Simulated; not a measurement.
**Run report: Al₄Ga₃As₈ (charge −3), nudged elastic band (part 2 of 2)**

The same run, continued: Al₄Ga₃As₈ (defect cell, 15 atoms in the cell, total charge −3); DFT PBE, scalar-relativistic, plane waves, PAW, no spin polarisation; cutoff 420 eV, 3×3×3 k-mesh, Gaussian smearing of 0.05 eV. The structure derives from a Materials Project entry. It belongs to a series of runs on one base structure; here: band between the two ends.

Geometry of the input (Å; fractional positions):
```
4.0572  -2.3424  6.6239
0.0000  4.6848  6.6239
-4.0572  -2.3424  6.6239
Al 0.9999  0.9999  0.9999
Al 0.5139  0.9871  0.5139
Al 0.9871  0.5139  0.5139
Al 0.5139  0.5139  0.9871
Ga -0.0156  0.5138  -0.0156
Ga 0.5138  -0.0156  -0.0156
Ga -0.0156  -0.0156  0.5138
As 0.1255  0.1255  0.1255
As 0.6121  0.1613  0.6121
As 0.1613  0.6121  0.6121
As 0.6121  0.6121  0.1613
As 0.6166  0.6166  0.6166
As 0.1266  0.6217  0.1266
As 0.6217  0.1266  0.1266
As 0.1266  0.1266  0.6217
```

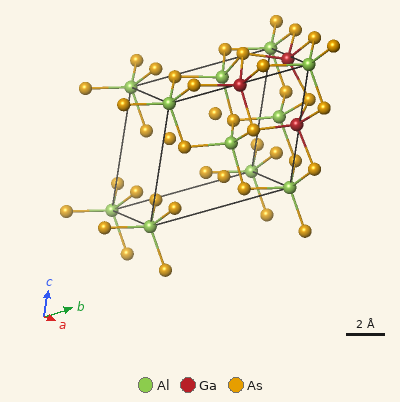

Figure 1. The structure as given in the input (ball-and-stick view of the cell of the calculation, seen slightly off an axis; bonded neighbours outside the cell are drawn too).

## What the program printed, continued
```
NEB iter  11: max|band force component| = 3.966e-1 eV/Å  barrier→ = 1.8601 eV  barrier← = 1.8601 eV  Δτ_max = 0.0411 Å  (9 SCF iters)
NEB image 1
SCF 14 converged in 8 iterations: F = -52330.966039 eV  dr2 = 5.28e-8
NEB iter  12: max|band force component| = 1.314e-1 eV/Å  barrier→ = 1.8384 eV  barrier← = 1.8384 eV  Δτ_max = 0.0431 Å  (8 SCF iters)
NEB image 1
SCF 15 converged in 7 iterations: F = -52330.969526 eV  dr2 = 7.07e-8
NEB iter  13: max|band force component| = 5.870e-2 eV/Å  barrier→ = 1.8349 eV  barrier← = 1.8349 eV  Δτ_max = 0.0088 Å  (7 SCF iters)
NEB image 1
iter 1 solved again at ethr=7.46e-7 eV; its pass at ethr=3.10e-3 eV (dr2=1.30e-3 eV) is discarded
SCF iter   1: F=—  HF=-52330.970976 eV  |F-HF|=—  |Δ(HF+E_count)|=         —  Δρ=6.63e-4  dr2=1.31e-3  ethr=7.46e-7  ⟨swp⟩=2.0  Hψ=4809  notcnv=0
preconditioner: auto → LDOS  [metal: Δε(μ)=0.046 eV  Ē_g=11.315 eV  σ=0.050 eV  W_gap=0.45  n_scr=88 (ndim 8)  ℏωp=18.5 eV  f_vac=0.013  D(μ)=4.31/eV (n_scr^D=14)  β→1.0]
SCF iter   2: F=—  HF=-52330.970704 eV  |F-HF|=—  |Δ(HF+E_count)|=   2.72e-4  Δρ=3.43e-4  dr2=7.09e-4  ethr=7.46e-7  ⟨swp⟩=2.0  Hψ=2621  notcnv=0
SCF iter   3: F=—  HF=-52330.970460 eV  |F-HF|=—  |Δ(HF+E_count)|=   2.43e-4  Δρ=4.05e-5  dr2=1.94e-5  ethr=4.08e-7  ⟨swp⟩=2.0  Hψ=2619  notcnv=0
SCF iter   4: F=—  HF=-52330.970404 eV  |F-HF|=—  |Δ(HF+E_count)|=   5.64e-5  Δρ=1.52e-5  dr2=2.31e-6  ethr=1.11e-8  ⟨swp⟩=2.0  Hψ=2622  notcnv=0
SCF iter   5: F=—  HF=-52330.970404 eV  |F-HF|=—  |Δ(HF+E_count)|=   7.04e-8  Δρ=6.19e-6  dr2=2.82e-7  ethr=1.32e-9  ⟨swp⟩=2.1  Hψ=1867  notcnv=0
SCF iter   6: F=-52330.970404 eV  HF=-52330.970404 eV  |F-HF|=3.29e-8  |Δ(HF+E_count)|=   1.83e-8  Δρ=2.79e-6  dr2=4.78e-8  ethr=5.75e-11  ⟨swp⟩=4.0  Hψ=4603  notcnv=0
SCF 16 converged in 6 iterations: F = -52330.970404 eV  dr2 = 4.78e-8
NEB image 1
NSCF: frozen V_eff on 14 k-points
the band table was solved once a step of the walk had ended and its energy, with any forces and stress, was formed, with the checks that follow a solve (5452 applications of the Hamiltonian). They found nothing against the state; the energy, forces and stress were not computed again (output.eigenvalues in the input reference)
NEB iter  14: max|band force component| = 1.377e-2 eV/Å  barrier→ = 1.8340 eV  barrier← = 1.8340 eV  Δτ_max = 0.0000 Å  (6 SCF iters)
```

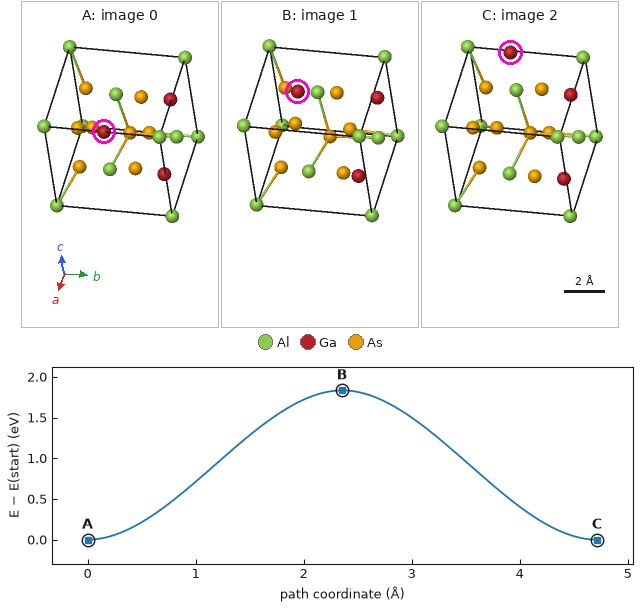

Figure 2. Images of the last band (counted from 0; ball-and-stick, reduced simulation cell, seen at an oblique angle), with the moving atom and its periodic copies ringed, above the energy along the path; the line is a cubic interpolation that uses the forces. The highest image is number 1, 1.834 eV above the start and 1.834 eV above the end; start and end have the same energy. The path is 4.71 Å long, and Ga5 moves most (4.06 Å). The band converged in 14 iterations.

```
SCF converged after 6 iterations
Free energy (F): -52330.970404 eV
Harris-Foulkes:  -52330.970404 eV  (|F-HF|=3.29e-8)
Internal energy: -52330.965070 eV  (E = F + TS)
E sigma→0 (E₀):  -52330.967737 eV
Entropy (-TS):   -0.005334 eV (-0.356 meV/atom)
Fermi energy:    6.882993 eV
--- Per-component energies (eV) ---
  E_band       = -2438.967417
  E_kinetic    = 1282.166724
  E_local      = -23821.729724  (includes V_loc(G=0)·N_el)
  E_nonlocal   = -4050.503058
  E_hartree    = 12242.045730
  E_xc         = -1019.882065
  E_vxc        = -949.137523  (∫ρ·V_xc dr)
  E_paw        = -22513.265096  (= ΣΔE_a)
  E_vpaw       = 616.147983  (= ΣTr[D̂ρ^β])
  E_aug_tail   = -0.000266  (compensation charges beyond the density's cutoff)
  E_ewald      = -14449.797314
  E_smearing   = -0.005334  (= −TS)
  E_closure    = -0.000000  (closes the sum)
  E_deformation_potential = -36.555927  (in the stress; not in F)
  Σ components = -52330.970404   (vs F -52330.970404, Δ=0.00e0)
--- Forces (eV/Å), atoms counted from 1 ---
  atom   1  Al    -0.00114670     0.00257410    -0.00472722
  atom   2  Al     0.00121052     0.00270421    -0.00487169
  atom   3  Al    -0.00001616     0.00091273    -0.01168111
  atom   4  Al     0.00153577    -0.00225473    -0.00542061
  atom   5  Ga     0.00180998     0.00366195     0.00667597
  atom   6  Ga     0.00070939     0.00077523    -0.00636188
  atom   7  Ga    -0.00008103     0.00076637     0.00350871
  atom   8  As     0.00236589     0.00058103    -0.00062375
  atom   9  As    -0.00228453     0.00066340    -0.00033360
  atom  10  As    -0.00006294    -0.00451363     0.00617915
  atom  11  As    -0.00390312    -0.00189596     0.00336654
  atom  12  As    -0.00097355    -0.00157709     0.00104669
  atom  13  As     0.00101772    -0.00120668     0.00091127
  atom  14  As    -0.00014812    -0.00160780     0.01376904
  atom  15  As    -0.00002818     0.00041021    -0.00145537
  max |Σ_I F_I| component: 1.79e-5 eV/Å
--- Band table (eV; the first three rows and the last of 14) ---
  k-point 0: bands = ["-28.8953", "-28.8871", "-28.8841", "-28.8675", "-28.8652", "-28.7265", "-28.7253", "-28.7169", "-28.7149", "-28.7141", "-28.7007", "-28.6987", "-28.6885", "-28.6876", "-28.6782", "-28.6774", "-28.6441", "-28.6439", "-28.6397", "-28.6395", "-28.5579", "-28.5565", "-28.5505", "-28.5499", "-28.5287", "-28.5276", "-28.5074", "-28.5071", "-28.5068", "-28.5065", "-28.4501", "-28.4461", "-28.4000", "-28.3723", "-28.3720", "-28.0764", "-28.0587", "-28.0513", "-28.0238", "-28.0178", "-8.6782", "-8.6608", "-8.6405", "-8.6087", "-8.5923", "-8.4744", "-8.4339", "-8.4308", "-8.4050", "-8.3971", "-8.3723", "-8.3488", "-8.3402", "-8.3052", "-8.3038", "-5.7619", "-4.4338", "-4.4222", "-4.2579", "-4.1240", "-3.6974", "-3.6382", "-3.3519", "-0.6691", "-0.0506", "0.2507", "0.4275", "0.4998", "1.0563", "2.6957", "3.5993", "3.7265", "3.9874", "4.0555", "4.1843", "4.4484", "4.6080", "5.1596", "5.2174", "5.2529", "5.2709", "5.5433", "5.6040", "5.9747", "6.0358", "6.2381", "6.5463", "6.8449", "7.1803", "7.2507", "7.5378", "7.7074", "7.8938", "7.9247", "8.1277", "8.1571", "9.4045", "9.5797", "9.7226", "10.0298", "10.2441", "10.3915", "10.5077", "10.7415", "10.9984"]
  k-point 1: bands = ["-28.8953", "-28.8871", "-28.8841", "-28.8675", "-28.8652", "-28.7265", "-28.7253", "-28.7169", "-28.7149", "-28.7141", "-28.7006", "-28.6989", "-28.6884", "-28.6876", "-28.6782", "-28.6774", "-28.6440", "-28.6439", "-28.6396", "-28.6395", "-28.5578", "-28.5566", "-28.5505", "-28.5499", "-28.5286", "-28.5277", "-28.5074", "-28.5071", "-28.5068", "-28.5065", "-28.4501", "-28.4461", "-28.4000", "-28.3723", "-28.3720", "-28.0764", "-28.0587", "-28.0513", "-28.0238", "-28.0178", "-8.6781", "-8.6610", "-8.6401", "-8.6087", "-8.5923", "-8.4750", "-8.4341", "-8.4306", "-8.4050", "-8.3972", "-8.3723", "-8.3487", "-8.3403", "-8.3051", "-8.3038", "-5.5049", "-4.8029", "-4.3243", "-4.2940", "-4.1716", "-3.8473", "-3.7521", "-3.4044", "-0.1341", "0.2552", "0.5406", "0.7203", "1.0336", "1.5024", "2.5448", "3.0947", "3.1953", "3.5014", "3.6674", "3.7191", "3.9337", "4.2198", "4.3734", "4.6445", "4.8857", "4.9878", "5.0964", "5.5232", "5.7150", "5.9330", "6.1804", "6.5704", "6.9341", "7.6037", "7.9091", "8.1433", "8.3080", "8.6703", "8.7603", "9.1159", "9.5212", "9.6707", "10.0389", "10.1259", "10.3177", "10.6000", "10.6734", "10.8897", "11.0818", "11.2348"]
  k-point 2: bands = ["-28.8953", "-28.8871", "-28.8841", "-28.8675", "-28.8652", "-28.7265", "-28.7253", "-28.7169", "-28.7149", "-28.7141", "-28.7007", "-28.6987", "-28.6885", "-28.6876", "-28.6782", "-28.6773", "-28.6440", "-28.6439", "-28.6397", "-28.6395", "-28.5579", "-28.5565", "-28.5505", "-28.5499", "-28.5287", "-28.5276", "-28.5074", "-28.5071", "-28.5068", "-28.5065", "-28.4501", "-28.4461", "-28.4000", "-28.3723", "-28.3720", "-28.0764", "-28.0587", "-28.0513", "-28.0238", "-28.0178", "-8.6783", "-8.6606", "-8.6406", "-8.6087", "-8.5923", "-8.4754", "-8.4342", "-8.4305", "-8.4049", "-8.3974", "-8.3721", "-8.3485", "-8.3397", "-8.3051", "-8.3038", "-5.5285", "-4.7676", "-4.4037", "-4.2456", "-4.0325", "-3.8779", "-3.7781", "-3.4765", "-0.2774", "0.2038", "0.5284", "0.7910", "1.2954", "1.4555", "2.7534", "3.1435", "3.2815", "3.4609", "3.5380", "3.8019", "4.0587", "4.1968", "4.3811", "4.4217", "4.6869", "4.7915", "5.0320", "5.4562", "5.5527", "5.8694", "6.2700", "6.7370", "7.0416", "7.3262", "7.7669", "8.2690", "8.4943", "8.5775", "8.9609", "9.4364", "9.5035", "9.9121", "10.1920", "10.2185", "10.5515", "10.5713", "10.6005", "10.8697", "10.9991", "11.4034"]
  k-point 13: bands = ["-28.8953", "-28.8871", "-28.8841", "-28.8675", "-28.8652", "-28.7265", "-28.7253", "-28.7169", "-28.7149", "-28.7141", "-28.7006", "-28.6989", "-28.6884", "-28.6876", "-28.6782", "-28.6774", "-28.6440", "-28.6439", "-28.6396", "-28.6395", "-28.5578", "-28.5566", "-28.5505", "-28.5499", "-28.5286", "-28.5277", "-28.5074", "-28.5071", "-28.5068", "-28.5065", "-28.4501", "-28.4461", "-28.4000", "-28.3723", "-28.3720", "-28.0764", "-28.0587", "-28.0513", "-28.0238", "-28.0178", "-8.6782", "-8.6610", "-8.6400", "-8.6087", "-8.5923", "-8.4750", "-8.4344", "-8.4307", "-8.4049", "-8.3972", "-8.3725", "-8.3486", "-8.3401", "-8.3051", "-8.3038", "-5.1421", "-4.9002", "-4.7927", "-4.3062", "-4.1457", "-3.9071", "-3.7079", "-3.4326", "-0.0096", "0.6230", "1.0385", "1.1050", "1.4317", "1.7017", "2.4815", "2.6092", "2.8539", "3.0858", "3.4057", "3.6815", "3.8507", "4.1181", "4.1997", "4.2924", "4.4815", "4.6172", "4.6923", "4.9647", "5.1530", "5.6357", "5.9949", "6.4472", "7.5994", "8.3259", "8.7281", "9.0072", "9.1044", "9.3687", "9.6442", "9.7307", "10.0322", "10.0805", "10.2301", "10.3787", "10.5954", "10.7056", "10.8933", "11.0159", "11.1829", "11.3300"]
this run last wrote the band of iteration 14 to [file]
--- NEB band (3 images, 14 band iterations, 153 SCF iterations) ---
  forward barrier  = 1.834005 eV
  backward barrier = 1.834005 eV
  lagrangian_above_aufbau_ev (what the smearing adds, to first order; not taken off the barriers): saddle image -0.002967 eV, end points -0.000000 and -0.000000 eV
  energies are F+E_penalty+E_count in eV, relative to image 0
  image     s (Å)  Δ vs image 0  max|band force component| (eV/Å)
      0    0.0000      0.000000                                 —
  *   1    2.3574      1.834005                          1.377e-2
      2    4.7148      0.000000                                 —
  highest-image geometry (image 1):
  cell:  # Å, volume = 377.7060 Å³
    - [4.05718172, -2.3424149582, 6.6239081406]
    - [0.0, 4.6848299164, 6.6239081406]
    - [-4.05718172, -2.3424149582, 6.6239081406]
  atoms:
    - { symbol: Al, position: [0.9985260906973531, 0.9978456342215202, 1.0088287890925263] }
    - { symbol: Al, position: [0.5089452616506489, 0.9978286459679458, 0.49842673128448467] }
    - { symbol: Al, position: [1.0171352530942426, 0.511049310842915, 0.5170347323798377] }
    - { symbol: Al, position: [0.4757974637913671, 0.5178510674278074, 0.9758021038709366] }
    - { symbol: Ga, position: [-0.20303508943999038, 0.45412209700146433, 0.29704243257535135] }
    - { symbol: Ga, position: [0.4741200019704456, 0.03523850099010864, -0.0259407777781257] }
    - { symbol: Ga, position: [0.017816083143956024, -0.05732479166616275, 0.5176724843821142] }
    - { symbol: As, position: [0.09085077190297608, 0.14703913427279097, 0.14305050396311325] }
    - { symbol: As, position: [0.6431786542518745, 0.14697075189313002, 0.5907973428517241] }
    - { symbol: As, position: [0.16284183292727317, 0.5807578779745206, 0.6628026168028569] }
    - { symbol: As, position: [0.58292997827847, 0.6667419878985437, 0.08388972193097632] }
    - { symbol: As, position: [0.6415543106540801, 0.6215209903821476, 0.5958311402581299] }
    - { symbol: As, position: [0.09583118091465032, 0.6215494449750691, 0.14146359211217308] }
    - { symbol: As, position: [0.6153874710264684, 0.13726241468087877, 0.11529677680600398] }
    - { symbol: As, position: [0.12795856948618406, 0.12138476748732036, 0.6278396438178971] }
```

## The last band as extended XYZ (Å, eV, eV/Å)
```
15
Lattice="4.0572 -2.3424 6.6239 0.0000 4.6848 6.6239 -4.0572 -2.3424 6.6239" Properties=species:S:1:pos:R:3:forces:R:3 image=0 energy=-52332.80441
Al    0.0000    0.0000   19.8694    0.0000   0.0000  -0.0031
Al    0.0000    2.2170   13.3463    0.0000   0.0016  -0.0071
Al    1.9199   -1.1085   13.3463    0.0014  -0.0008  -0.0072
Al   -1.9199   -1.1085   13.3463   -0.0014  -0.0008  -0.0072
Ga    0.0000    2.4805    3.1964    0.0000   0.0099  -0.0177
Ga    2.1482   -1.2403    3.1964    0.0086  -0.0049  -0.0177
Ga   -2.1482   -1.2403    3.1964   -0.0086  -0.0049  -0.0177
As    0.0000    0.0000    2.4936    0.0000   0.0000   0.0042
As    0.0000   -2.1120    9.1774    0.0000  -0.0130   0.0128
As   -1.8291    1.0560    9.1774   -0.0112   0.0065   0.0128
As    1.8291    1.0560    9.1774    0.0112   0.0065   0.0128
As    0.0000    0.0000   12.2536    0.0000   0.0000   0.0143
As    0.0000    2.3197    5.7953    0.0000  -0.0035   0.0070
As    2.0089   -1.1598    5.7953   -0.0030   0.0017   0.0070
As   -2.0089   -1.1598    5.7953    0.0030   0.0017   0.0070
15
Lattice="4.0572 -2.3424 6.6239 0.0000 4.6848 6.6239 -4.0572 -2.3424 6.6239" Properties=species:S:1:pos:R:3:forces:R:3 image=1 energy=-52330.97040
Al   -0.0418   -0.0273   19.9062   -0.0011   0.0026  -0.0047
Al    0.0427    2.3150   13.2823    0.0012   0.0027  -0.0049
Al    2.0290   -1.1995   13.5473    0.0000   0.0009  -0.0117
Al   -2.0286   -0.9742   13.0455    0.0015  -0.0023  -0.0054
Ga   -2.0289    1.9073    3.6308    0.0018   0.0037   0.0067
Ga    2.0288   -0.8847    3.2021    0.0007   0.0008  -0.0064
Ga   -2.0280   -1.5229    3.1673   -0.0001   0.0008   0.0035
As   -0.2118    0.1410    2.5233    0.0024   0.0006  -0.0006
As    0.2125   -2.2020    9.1473   -0.0023   0.0007  -0.0003
As   -2.0284    0.7867    9.3159   -0.0001  -0.0045   0.0062
As    2.0247    1.5616    8.8334   -0.0039  -0.0019   0.0034
As    0.1855    0.0132   12.3132   -0.0010  -0.0016   0.0010
As   -0.1851    2.3560    5.6889    0.0010  -0.0012   0.0009
As    2.0290   -1.0685    5.7492   -0.0001  -0.0016   0.0138
As   -2.0281   -1.2017    5.8104    0.0000   0.0004  -0.0015
15
Lattice="4.0572 -2.3424 6.6239 0.0000 4.6848 6.6239 -4.0572 -2.3424 6.6239" Properties=species:S:1:pos:R:3:forces:R:3 image=2 energy=-52332.80441
Al    0.0000   -0.1255   19.9702    0.0000   0.0016  -0.0071
Al    0.0000    2.3424   13.2455    0.0000   0.0000  -0.0031
Al    2.1372   -1.1085   13.3463   -0.0014  -0.0008  -0.0072
Al   -2.1372   -1.1085   13.3463    0.0014  -0.0008  -0.0071
Ga   -4.0572    2.4805    3.1964    0.0000   0.0099  -0.0177
Ga    1.9090   -1.2403    3.1964   -0.0086  -0.0049  -0.0177
Ga   -1.9090   -1.2403    3.1964    0.0086  -0.0049  -0.0177
As    0.0000    0.2304    2.5535    0.0000  -0.0130   0.0128
As    0.0000   -2.3424    9.1175    0.0000   0.0000   0.0042
As   -2.2281    1.0560    9.1774    0.0112   0.0065   0.0128
As    2.2281    1.0560    9.1774   -0.0112   0.0065   0.0128
As    0.0000   -0.0227   12.4192    0.0000  -0.0035   0.0070
As    0.0000    2.3424    5.6297    0.0000   0.0000   0.0143
As    2.0483   -1.1598    5.7953    0.0030   0.0017   0.0070
As   -2.0483   -1.1598    5.7953   -0.0030   0.0017   0.0070
```

The PBE path search behind this (15 atoms in its input) needed 5.3 min (wall time) on 4 threads of Arm Neoverse V2, with a peak memory of 1.7 GiB. The command was `dft run input.yaml --threads 4 --pin off --max-ram 9216MiB --backend cpu --events-out ev --progress --plain --runs-dir out`. The host was shared, so the time is rough. The program was a development build.
